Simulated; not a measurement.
## Single-point calculation, with input and output: GaN (part 2 of 2)

Continued. System: GaN (slab, 24 atoms in the cell). Method: DFT PBE, scalar-relativistic, plane waves, PAW, no spin polarisation; cutoff 420 eV, 7×7×1 k-mesh, Gaussian smearing of 0.1 eV. The structure derives from an entry of the Crystallography Open Database. It belongs to a series of runs on one base structure; here: the substrate alone at its places in the stack.

Geometry of the input (Å; fractional positions):
```
6.1520  0.0000  0.0000
-2.7846  5.4858  0.0000
0.0000  0.0000  28.0535
Ga -0.0060  1.0060  0.2765
Ga 0.4940  0.5060  0.2765
N  0.8213  0.1787  0.2674
N  0.3213  0.6787  0.2674
Ga 0.5115  0.9885  0.2960
Ga 0.0115  0.4885  0.2960
N  0.3238  0.1762  0.2988
N  0.8238  0.6762  0.2988
Ga 0.7582  0.7418  0.3677
Ga 0.2582  0.2418  0.3677
N  0.5710  0.9290  0.3660
N  0.0710  0.4290  0.3660
Ga 0.2604  0.7396  0.3982
Ga 0.7604  0.2396  0.3982
N  0.0721  0.9279  0.3988
N  0.5721  0.4279  0.3988
Ga 0.5113  0.4887  0.4664
Ga 0.0113  0.9887  0.4664
N  0.3239  0.6761  0.4655
N  0.8239  0.1761  0.4655
Ga 0.0089  0.4911  0.4982
Ga 0.5089  0.9911  0.4982
N  0.8252  0.6748  0.4957
N  0.3252  0.1748  0.4957
```

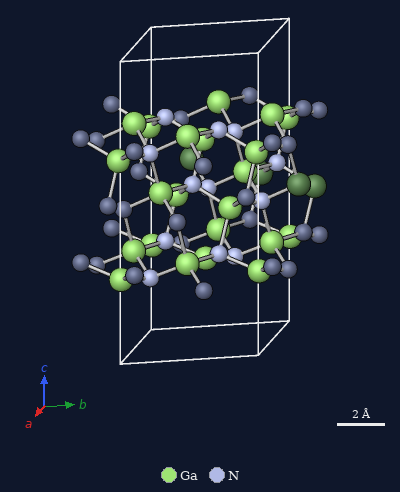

**Figure 1.** The input geometry (ball-and-stick view of the cell of the calculation, with the vacuum cut short, seen slightly off an axis; neighbours outside the cell are drawn fainter). An atom can appear more than once, as a periodic image.

**What the program printed, continued**
```
SCF iter   1: F=—  HF=-50007.768541 eV  |F-HF|=—  |Δ(HF+E_count)|=         —  Δρ=2.05e-3  dr2=1.41e-1  ethr=1.77e-3  p=0.043 e·Å  D=8.27e-3 V/Å  ΔV_dip=-0.23 eV  dr2_dipole=1.59e-3  V_vac-E_F(+/−)=4.43/4.66 eV  ⟨swp⟩=6.4  Hψ=8527  notcnv=0  defer=159
efield: sawtooth ramp at fractional position 0.8628 (placed from the atoms, in the widest stretch of the axis that holds none; the zero of the levels goes with the place), width 0.0400; the density the first Hamiltonian is built on has a dipole p = 0.043 e·Å; the dipole correction subtracts the counter field D = 8.27e-3 V/Å, which shifts the + side's vacuum level by -0.23 eV against the − side's; the planar-averaged density in the ramp window peaks in size at 7.3e-6 e/Å³
preconditioner: auto → Resta (q_TF=auto, 2.133 Å⁻¹)  ε∞=2.3  [insulator: Δε(μ)=0.782 eV  Ē_g=15.289 eV  σ=0.100 eV  W_gap=1.00  n_scr=150 (ndim 8)  ℏωp=17.7 eV  f_vac=0.663  D(μ)=0.00/eV (n_scr^D=0)  ε∞_Penn≈2.3  vacuum switching on, ρ_ref=1.7e-2 e/Å³]
SCF iter   2: F=—  HF=-50007.756144 eV  |F-HF|=—  |Δ(HF+E_count)|=   1.24e-2  Δρ=1.22e-3  dr2=1.83e-2  ethr=6.54e-5  p=0.075 e·Å  D=1.43e-2 V/Å  ΔV_dip=-0.40 eV  dr2_dipole=9.83e-5  V_vac-E_F(+/−)=4.61/5.01 eV  ⟨swp⟩=2.0  Hψ=3033  notcnv=0  defer=246
SCF iter   3: F=—  HF=-50007.754949 eV  |F-HF|=—  |Δ(HF+E_count)|=   1.19e-3  Δρ=4.96e-4  dr2=1.96e-3  ethr=8.47e-6  p=0.071 e·Å  D=1.36e-2 V/Å  ΔV_dip=-0.38 eV  dr2_dipole=5.49e-5  V_vac-E_F(+/−)=4.60/4.98 eV  ⟨swp⟩=2.0  Hψ=2850  notcnv=0  defer=246
SCF iter   4: F=—  HF=-50007.755776 eV  |F-HF|=—  |Δ(HF+E_count)|=   8.27e-4  Δρ=2.54e-4  dr2=6.45e-4  ethr=9.09e-7  p=0.078 e·Å  D=1.48e-2 V/Å  ΔV_dip=-0.42 eV  dr2_dipole=3.76e-5  V_vac-E_F(+/−)=4.61/5.02 eV  ⟨swp⟩=2.4  Hψ=3484  notcnv=0  defer=246
SCF iter   5: F=—  HF=-50007.756095 eV  |F-HF|=—  |Δ(HF+E_count)|=   3.19e-4  Δρ=1.02e-4  dr2=1.56e-4  ethr=2.99e-7  p=0.074 e·Å  D=1.42e-2 V/Å  ΔV_dip=-0.40 eV  dr2_dipole=2.08e-5  V_vac-E_F(+/−)=4.63/5.03 eV  ⟨swp⟩=3.0  Hψ=2673  notcnv=0  defer=246
SCF iter   6: F=—  HF=-50007.756115 eV  |F-HF|=—  |Δ(HF+E_count)|=   2.01e-5  Δρ=3.19e-5  dr2=9.94e-6  ethr=7.22e-8  p=0.077 e·Å  D=1.46e-2 V/Å  ΔV_dip=-0.41 eV  dr2_dipole=1.21e-7  V_vac-E_F(+/−)=4.63/5.04 eV  ⟨swp⟩=2.2  Hψ=3376  notcnv=0  defer=246
SCF iter   7: F=—  HF=-50007.756181 eV  |F-HF|=—  |Δ(HF+E_count)|=   6.64e-5  Δρ=1.85e-5  dr2=3.47e-6  ethr=4.60e-9  p=0.076 e·Å  D=1.46e-2 V/Å  ΔV_dip=-0.41 eV  dr2_dipole=2.27e-9  V_vac-E_F(+/−)=4.63/5.04 eV  ⟨swp⟩=2.9  Hψ=3519  notcnv=0  defer=257
SCF iter   8: F=—  HF=-50007.756182 eV  |F-HF|=—  |Δ(HF+E_count)|=   1.17e-6  Δρ=6.74e-6  dr2=3.83e-7  ethr=1.61e-9  p=0.076 e·Å  D=1.46e-2 V/Å  ΔV_dip=-0.41 eV  dr2_dipole=1.36e-8  V_vac-E_F(+/−)=4.63/5.04 eV  ⟨swp⟩=2.0  Hψ=3379  notcnv=0  defer=257
SCF iter   9: F=-50007.756183 eV  HF=-50007.756183 eV  |F-HF|=3.35e-8  |Δ(HF+E_count)|=   4.93e-7  Δρ=2.03e-6  dr2=4.18e-8  ethr=4.63e-11  p=0.076 e·Å  D=1.46e-2 V/Å  ΔV_dip=-0.41 eV  dr2_dipole=3.04e-9  V_vac-E_F(+/−)=4.63/5.04 eV  ⟨swp⟩=24.8  Hψ=20280  notcnv=0
SCF 1 converged in 9 iterations: F = -50007.756183 eV  dr2 = 4.18e-8
  greatest PAW one-centre occupation: 0.996 electrons in one spin orbital (limit 2), on the Ga atom at site 5 (counted from 0), in its partial waves of l = 2
WARN: The output density's exchange-correlation potential varies sharply where the density is thin. Do not read a vacuum level from v_tot or v_xc, or from such a field of the output density. On a cell that repeats whose density bears no net charge and no dipole along the vacuum's axis use v_es (v_loc + v_h of the components); under efield.dipole_correction with no amplitude use v_es + v_field, which holds any external_charges[].barrier, or the levels of the report's work_function block, which leave it out; under a non-zero efield.amplitude the vacuum is tilted and has no level; on a cell that repeats and bears such a dipole with no correction it is tilted too, and efield.dipole_correction with no amplitude gives each side of its ramp a level where efield: is served; in a cell that repeats whose density bears a net charge (total_charge, or a fill off its count) it is curved and has none; of a slab under crystal.periodic whose density bears no net charge use v_es, which has a level on each side, short of where the two are joined; of another it falls or rises all the way out and has none; of a slab beside external_charges read slab_vacuum_level instead, which it has where they leave it neutral. The grid or the basis barely resolves most such structure, and the values can differ between equally converged runs; as a rule a tighter scf.convergence.dr2_threshold does not remove it. Where the density itself ripples (under the LDA too) a higher basis.ecutwfc lessens it. The files hold the spikes' plane waves up to the density's cutoff. Files: v_tot_of_output_density and the like, and their columns of v_z.tsv (output.write_potential); v_xc_of_output_density and the like, and their columns of v_comp_z.tsv (output.write_potential_components). Measured: with its Gaussian average of σ = 0.25 Å subtracted twice, the exchange-correlation potential is over 0.1 eV at 222 of the grid points where the equally averaged density (valence and model cores) is under 1e-3 e/Å³, and 0.277 eV at the most among them, at an averaged density of 2.9e-7 e/Å³. See output.write_potential in the manual, Limitations
SCF converged after 9 iterations
Free energy (F): -50007.756183 eV
Harris-Foulkes:  -50007.756183 eV  (|F-HF|=3.35e-8)
Internal energy: -50007.756183 eV  (E = F + TS)
E sigma→0 (E₀):  -50007.756183 eV
Fermi energy:    -0.467435 eV
Dipole field:    D = 0.014560 V/Å  (p = 0.076182 e·Å, saw-weighted, corrected)
Work function:   Φ+ = 4.6341 eV   Φ− = 5.0426 eV
Levels:          The Fermi level and band energies are counted from a zero that moves with the ramp; work functions are not
--- Per-component energies (eV) ---
  E_band       = -2368.730797
  E_kinetic    = 2939.510978
  E_local      = -322312.913765  (includes V_loc(G=0)·N_el)
  E_nonlocal   = 5685.999381
  E_hartree    = 159074.570515
  E_xc         = -1536.362544
  E_vxc        = -1596.249026  (∫ρ·V_xc dr)
  E_paw        = -25434.688252  (= ΣΔE_a)
  E_vpaw       = -5234.174142  (= ΣTr[D̂ρ^β])
  E_aug_tail   = 0.000315  (compensation charges beyond the density's cutoff)
  E_efield     = 0.000555  (sawtooth field / dipole correction)
  E_vefield    = -0.046431  (∫n·V_field dr)
  E_ewald      = 131576.126635
  E_smearing   = -0.000000  (= −TS)
  E_closure    = -0.000000  (closes the sum)
  Σ components = -50007.756183   (vs F -50007.756183, Δ=0.00e0)
--- Forces (eV/Å), atoms counted from 1 ---
  atom   1  Ga     0.05087297    -0.03122832     0.03883276
  atom   2  Ga     0.05087297    -0.03122832     0.03883276
  atom   3  N     -0.01039879     0.00638329     0.01552680
  atom   4  N     -0.01039879     0.00638329     0.01552680
  atom   5  Ga    -0.04834351     0.02967562    -0.02015745
  atom   6  Ga    -0.04834351     0.02967562    -0.02015745
  atom   7  N     -0.01032891     0.00634039    -0.08663262
  atom   8  N     -0.01032891     0.00634039    -0.08663262
  atom   9  Ga     0.14930513    -0.09165080     0.10833531
  atom  10  Ga     0.14930513    -0.09165080     0.10833531
  atom  11  N      0.00949778    -0.00583021     0.12887820
  atom  12  N      0.00949778    -0.00583021     0.12887820
  atom  13  Ga    -0.30683407     0.18834978    -0.12703895
  atom  14  Ga    -0.30683407     0.18834978    -0.12703895
  atom  15  N     -0.04338321     0.02663074    -0.37410436
  atom  16  N     -0.04338321     0.02663074    -0.37410436
  atom  17  Ga     0.75133195    -0.46120435     0.79860618
  atom  18  Ga     0.75133195    -0.46120435     0.79860618
  atom  19  N      0.21502059    -0.13199017     1.11961746
  atom  20  N      0.21502059    -0.13199017     1.11961746
  atom  21  Ga    -1.31071692     0.80458225    -1.76014721
  atom  22  Ga    -1.31071692     0.80458225    -1.76014721
  atom  23  N      0.55398568    -0.34006354     0.15830556
  atom  24  N      0.55398568    -0.34006354     0.15830556
  max |Σ_I F_I| component: 4.33e-5 eV/Å
--- Stress (GPa, compression-positive) ---
       -0.162923       0.428983      -0.143409
        0.428983       0.272587       0.088032
       -0.143410       0.088032      -0.327796
  P = ⅓ Tr σ = -0.0727 GPa (-0.727 kbar)
--- Band table (eV; the first three rows and the last of 16) ---
  k-point 0: bands = ["-16.8263", "-16.5104", "-16.3203", "-16.2020", "-16.1825", "-15.9874", "-15.9188", "-15.8853", "-15.8603", "-15.7945", "-15.5637", "-15.4150", "-15.0246", "-14.9991", "-14.9672", "-14.9656", "-14.9641", "-14.9603", "-14.9476", "-14.8869", "-14.8802", "-14.8568", "-14.8335", "-14.8272", "-14.8226", "-14.8000", "-14.6147", "-14.6111", "-14.6111", "-14.5782", "-14.5781", "-14.5625", "-14.5567", "-14.5349", "-14.5118", "-14.4916", "-14.4892", "-14.4530", "-14.4328", "-14.4311", "-14.4294", "-14.4247", "-14.3902", "-14.3746", "-14.3533", "-14.3159", "-14.2494", "-14.1875", "-14.1321", "-14.0921", "-14.0809", "-14.0261", "-14.0199", "-14.0025", "-13.9635", "-13.9533", "-13.9281", "-13.9151", "-13.8985", "-13.8661", "-13.8222", "-13.8080", "-13.2583", "-13.1082", "-13.0501", "-12.8533", "-12.8362", "-12.8354", "-12.4572", "-12.2946", "-12.1481", "-12.1284", "-7.7857", "-7.5901", "-7.4057", "-7.3041", "-7.2737", "-7.1130", "-7.0468", "-6.9484", "-6.7425", "-5.4568", "-5.3221", "-4.4261", "-3.9810", "-3.7181", "-3.6599", "-3.4159", "-3.3899", "-3.2902", "-3.1325", "-3.0617", "-2.9330", "-2.8136", "-2.7523", "-2.7036", "-2.5412", "-2.4602", "-2.4307", "-2.0847", "-1.8147", "-1.4661", "-1.4623", "-1.3908", "-1.2551", "-0.9685", "-0.9666", "-0.9100", "-0.0424", "1.0950", "1.1889", "2.2064", "2.9187", "3.5411", "3.6201", "3.7293", "3.7982", "3.9892", "3.9974", "4.1512", "4.4065", "4.4417", "4.5191", "4.7668", "4.8217", "4.8373", "4.9396", "5.3630", "5.4733", "6.3110", "6.5498", "6.5684"]
  k-point 1: bands = ["-16.7877", "-16.4854", "-16.3306", "-16.2088", "-16.1670", "-15.9814", "-15.9255", "-15.8809", "-15.8689", "-15.7981", "-15.5530", "-15.4191", "-15.0336", "-15.0057", "-14.9713", "-14.9591", "-14.9589", "-14.9501", "-14.9492", "-14.8843", "-14.8763", "-14.8598", "-14.8367", "-14.8299", "-14.8295", "-14.7715", "-14.6213", "-14.6185", "-14.5983", "-14.5839", "-14.5765", "-14.5578", "-14.5493", "-14.5379", "-14.5033", "-14.4923", "-14.4860", "-14.4558", "-14.4425", "-14.4345", "-14.4269", "-14.4239", "-14.3947", "-14.3623", "-14.3582", "-14.3207", "-14.2382", "-14.1998", "-14.1429", "-14.0951", "-14.0867", "-14.0292", "-14.0137", "-14.0013", "-13.9726", "-13.9337", "-13.9332", "-13.9203", "-13.8953", "-13.8624", "-13.8265", "-13.8127", "-13.2739", "-13.2296", "-13.1275", "-12.8757", "-12.8679", "-12.8204", "-12.4671", "-12.3082", "-12.1509", "-12.1503", "-7.6531", "-7.4569", "-7.2992", "-7.2580", "-7.1060", "-7.0317", "-6.9144", "-6.8204", "-6.4906", "-5.3890", "-5.3024", "-4.3893", "-4.3032", "-3.9518", "-3.8876", "-3.4251", "-3.3806", "-3.3392", "-3.3012", "-3.2274", "-2.9508", "-2.8401", "-2.7566", "-2.6716", "-2.6043", "-2.5464", "-2.4180", "-2.0721", "-2.0116", "-1.7518", "-1.4494", "-1.4489", "-1.3703", "-1.1810", "-0.9769", "-0.9178", "0.2581", "1.0670", "1.3348", "2.2229", "3.0087", "3.6011", "3.7531", "3.7709", "3.9150", "4.1411", "4.1533", "4.3788", "4.4103", "4.6015", "4.6458", "4.8939", "4.9536", "5.0606", "5.1003", "5.4715", "5.6204", "6.3981", "6.4166", "6.4721"]
  k-point 2: bands = ["-16.6849", "-16.4208", "-16.3665", "-16.2315", "-16.1243", "-15.9648", "-15.9502", "-15.8905", "-15.8684", "-15.8095", "-15.5244", "-15.4319", "-15.0431", "-15.0186", "-14.9810", "-14.9777", "-14.9419", "-14.9312", "-14.9241", "-14.8847", "-14.8690", "-14.8687", "-14.8556", "-14.8373", "-14.8045", "-14.7190", "-14.6505", "-14.6141", "-14.5999", "-14.5752", "-14.5729", "-14.5492", "-14.5479", "-14.5146", "-14.4957", "-14.4891", "-14.4746", "-14.4645", "-14.4590", "-14.4405", "-14.4286", "-14.4146", "-14.4015", "-14.3713", "-14.3506", "-14.3196", "-14.2342", "-14.2079", "-14.1765", "-14.1056", "-14.0968", "-14.0430", "-14.0014", "-13.9944", "-13.9796", "-13.9464", "-13.9353", "-13.8865", "-13.8855", "-13.8411", "-13.8389", "-13.8246", "-13.6156", "-13.2862", "-13.1469", "-12.9522", "-12.9281", "-12.8356", "-12.4870", "-12.3519", "-12.1993", "-12.1596", "-7.2992", "-7.1840", "-7.0616", "-6.8908", "-6.8853", "-6.7450", "-6.6319", "-6.4478", "-5.8124", "-5.5377", "-5.0553", "-4.7593", "-4.4494", "-4.3356", "-4.0336", "-3.9380", "-3.8568", "-3.6659", "-3.6081", "-3.3618", "-3.2739", "-2.9260", "-2.7175", "-2.7143", "-2.5636", "-2.4910", "-2.4836", "-2.4161", "-2.3599", "-1.9773", "-1.7779", "-1.5472", "-1.4066", "-1.3105", "-1.0002", "-0.9509", "0.6227", "1.0028", "1.6877", "2.2650", "3.2106", "3.5547", "3.9802", "4.0966", "4.2751", "4.4621", "4.5255", "4.6087", "4.8292", "4.9488", "4.9615", "5.2542", "5.4287", "5.4456", "5.5681", "5.7859", "6.0120", "6.0150", "6.2733", "6.3968"]
  k-point 15: bands = ["-16.5913", "-16.3743", "-16.3507", "-16.2486", "-16.0990", "-16.0452", "-15.9461", "-15.8951", "-15.8781", "-15.8149", "-15.4807", "-15.4566", "-15.0255", "-15.0016", "-14.9722", "-14.9546", "-14.9532", "-14.9460", "-14.9412", "-14.8904", "-14.8862", "-14.8523", "-14.8284", "-14.8209", "-14.8084", "-14.7981", "-14.6312", "-14.6069", "-14.5884", "-14.5883", "-14.5737", "-14.5378", "-14.5302", "-14.5183", "-14.5141", "-14.4808", "-14.4546", "-14.4512", "-14.4386", "-14.4278", "-14.4040", "-14.4009", "-14.3934", "-14.3694", "-14.3491", "-14.3272", "-14.2563", "-14.1581", "-14.1391", "-14.0972", "-14.0744", "-14.0217", "-14.0030", "-14.0004", "-13.9691", "-13.9337", "-13.9267", "-13.9213", "-13.8957", "-13.8472", "-13.8225", "-13.8103", "-13.7088", "-13.4484", "-13.2743", "-13.2380", "-12.8931", "-12.6736", "-12.5499", "-12.5484", "-12.2686", "-12.1485", "-7.1555", "-7.0436", "-6.9187", "-6.8026", "-6.6052", "-6.5353", "-5.9909", "-5.7839", "-5.6252", "-5.4764", "-5.1998", "-5.0300", "-4.8559", "-4.5436", "-4.4224", "-4.2892", "-3.8217", "-3.6769", "-3.3924", "-3.2513", "-3.2107", "-3.1544", "-3.1220", "-2.8497", "-2.5882", "-2.4601", "-2.4183", "-2.4120", "-2.3382", "-2.2569", "-1.6317", "-1.5182", "-1.3335", "-1.3051", "-1.2125", "-1.0944", "0.6632", "1.2158", "1.9624", "2.3367", "3.2112", "3.5828", "3.6858", "3.8738", "4.1517", "4.3282", "4.4498", "4.5558", "4.5989", "4.9536", "5.1389", "5.2879", "5.3359", "5.4591", "5.6627", "5.7517", "5.7871", "6.0425", "6.1781", "6.2437"]
```

**Summary**

| quantity | value |
| --- | --- |
| outcome | converged |
| electrons treated | 216 |
| free energy | −50007.7562 eV |
| vacuum level above the Fermi level, top face | 4.63 eV |
| vacuum level above the Fermi level, bottom face | 5.04 eV |
| Fermi energy | −0.467 eV |
| gap on the k-point mesh | 0.87 eV |
| vacuum level above the Fermi level (upper face) | 4.63 eV |
| largest force (length of the vector) | 2.337 eV/Å |
| hardware | 8 threads of Arm Neoverse V1, 24 GiB of memory available, shared host |
| wall time | 52 s (CPU time 6.7 min) |
| peak memory | 4.8 GiB |

**Remarks**

The program warns: the exchange-correlation potential is rough where the density is thin.
